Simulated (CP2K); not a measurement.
## A series of single points on Ir

System: Ir (Fm-3m, 1 atom in the cell).
Method: Kohn-Sham DFT of a periodic cell, LDA, GTH-PADE with UZH-TZVP basis, no spin polarisation (CP2K 2026.2).

The 6 runs differ only in the geometry, by an even scaling of the cell at fixed fractional positions. The structure derives from an entry of the Crystallography Open Database.

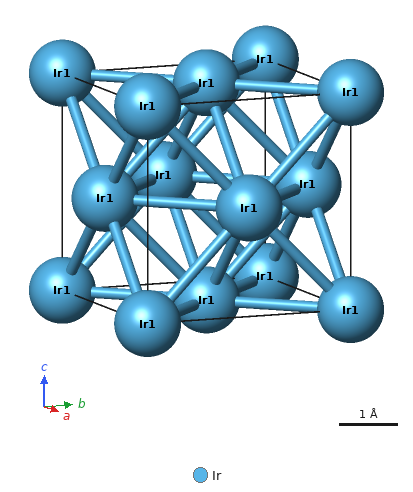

Figure 1. The structure of run 4 (ball-and-stick view of the cell 4 times as large as that of the calculation, set on its symmetry axes, seen slightly off an axis; atoms are numbered from 1 in the order of the input). An atom can appear more than once, as a periodic image.

### Input of run 4
```
&GLOBAL
  PROJECT ir_eos
  RUN_TYPE ENERGY_FORCE
  PRINT_LEVEL LOW
&END GLOBAL
&FORCE_EVAL
  METHOD QS
  STRESS_TENSOR ANALYTICAL
  &DFT
    BASIS_SET_FILE_NAME BASIS_MOLOPT_UZH
    POTENTIAL_FILE_NAME GTH_POTENTIALS
    WFN_RESTART_FILE_NAME previous-RESTART.kp
    &MGRID
      CUTOFF 450
      REL_CUTOFF 60
      NGRIDS 4
    &END MGRID
    &QS
      METHOD GPW
      EPS_DEFAULT 1.0E-9
    &END QS
    &KPOINTS
      SCHEME MONKHORST-PACK 12 12 12
      GAMMA_CENTERED T
      SYMMETRY T
      SYMMETRY_BACKEND SPGLIB
    &END KPOINTS
    &SCF
      SCF_GUESS RESTART
      EPS_SCF 1.0E-6
      MAX_SCF 100
      ADDED_MOS 11
      CHOLESKY OFF
      EPS_EIGVAL 1.0E-7
      &DIAGONALIZATION ON
        ALGORITHM STANDARD
      &END DIAGONALIZATION
      &MIXING ON
        METHOD BROYDEN_MIXING
        ALPHA 0.4
        BETA 1.5
        NBUFFER 8
      &END MIXING
      &SMEAR ON
        METHOD FERMI_DIRAC
        ELECTRONIC_TEMPERATURE [K] 1160.452
      &END SMEAR
    &END SCF
    &XC
      &XC_FUNCTIONAL
        &LDA_X
        &END LDA_X
        &LDA_C_PW
        &END LDA_C_PW
      &END XC_FUNCTIONAL
    &END XC
    &PRINT
      &KPOINTS ON
      &END KPOINTS
      &MULLIKEN ON
      &END MULLIKEN
      &MO ON
        ENERGIES T
        OCCUPATION_NUMBERS T
        &EACH
          QS_SCF 0
        &END EACH
        ADD_LAST NUMERIC
      &END MO
    &END PRINT
  &END DFT
  &SUBSYS
    &CELL
      ABC 2.7270088673 2.7270088673 2.7270088673
      ALPHA_BETA_GAMMA 60.0000000006 60.0000000008 60.0000000006
      PERIODIC XYZ
    &END CELL
    &COORD
      Ir  0.0000000000 0.0000000000 0.0000000000
    &END COORD
    &KIND Ir
      BASIS_SET TZVP-MOLOPT-PBE-GTH-q17
      POTENTIAL GTH-PADE-q17
    &END KIND
    &PRINT
      &ATOMIC_COORDINATES ON
      &END ATOMIC_COORDINATES
      &CELL ON
      &END CELL
    &END PRINT
  &END SUBSYS
  &PRINT
    &FORCES ON
    &END FORCES
    &STRESS_TENSOR ON
    &END STRESS_TENSOR
  &END PRINT
&END FORCE_EVAL
```

Command:
```bash
OMP_NUM_THREADS=1 cp2k.psmp -i ir_eos.inp -o ir_eos.out
```

Run 3 has the same physical settings and fractional positions; its lattice vectors (Å) are:
```
   2.690885    0.000000    0.000000
   1.345443    2.330375    0.000000
   1.345443    0.776792    2.197099
```

### Results, with one run withheld

```tsv
run	volume per atom (Å³)	free energy per atom, from the lowest run given (meV)	pressure (GPa)
1	13.215	0.00	2.27
2	13.496	2.65	−5.21
3	13.778	?	?
4	14.340	83.00	−24.53
5	14.621	130.89	−29.97
6	14.902	187.89	−34.93
```

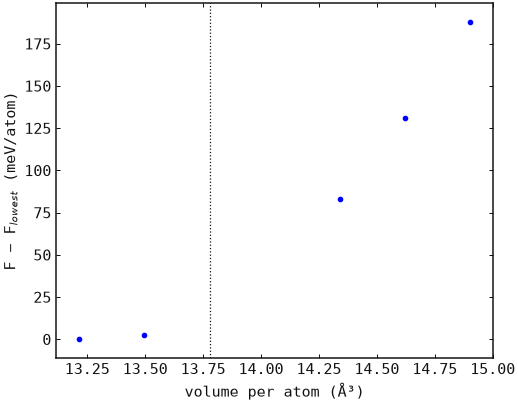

Figure 2. Free energy per atom of the runs given; the dotted line marks run 3.

Estimate the energy of run 3 from the others.

A cubic polynomial in V^(−2/3) (the Birch–Murnaghan form), fitted to the 5 runs given, misses them by at most 0.02 meV per atom. With x = V^(−2/3) − 0.17142 Å⁻², it reads F = 48.788 − 14835 x + 1.1381e+06 x² − 3.5942e+06 x³ (meV per atom). At run 3 it gives 18.05 meV per atom, and the run itself gives 17.98. The slope of the fit gives a pressure −dF/dV of −12.19 GPa there, and the run prints −12.17 GPa. The fit has its minimum at 13.299 Å³ per atom, where V d²F/dV² gives 362 GPa: the bulk modulus at this level, since symmetry fixes the shape and the positions.

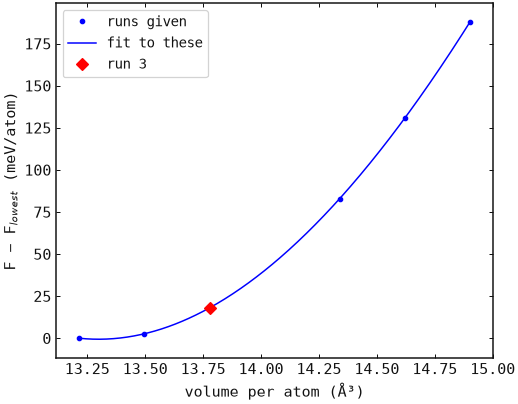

Figure 3. The fit and the withheld run.

### Some lines of the output (run 3)
```
[...]
 CELL| Volume [angstrom^3]:                                            13.777504
 CELL_REF| Volume [angstrom^3]:                                        13.777504
                        Smear method:                                FERMI_DIRAC
  Step     Update method      Time    Convergence         Total energy    Change
  Fermi energy:                                                 0.69880910963814
  Total energy:                                              -105.56425864966532
  Total energy (extrapolated to T->0):                       -105.56393394688553
 MO| E(Fermi):            0.698809 a.u.         19.015563 eV
```

Notes: Spin–orbit coupling is left out, which matters for Ir.

Time and hardware: 6 timed runs behind this (LDA single point) took 68 to 86 s of wall time each (median 76 s), on one thread of AMD EPYC 9R45 (Zen 5). The hosts were shared with other jobs.
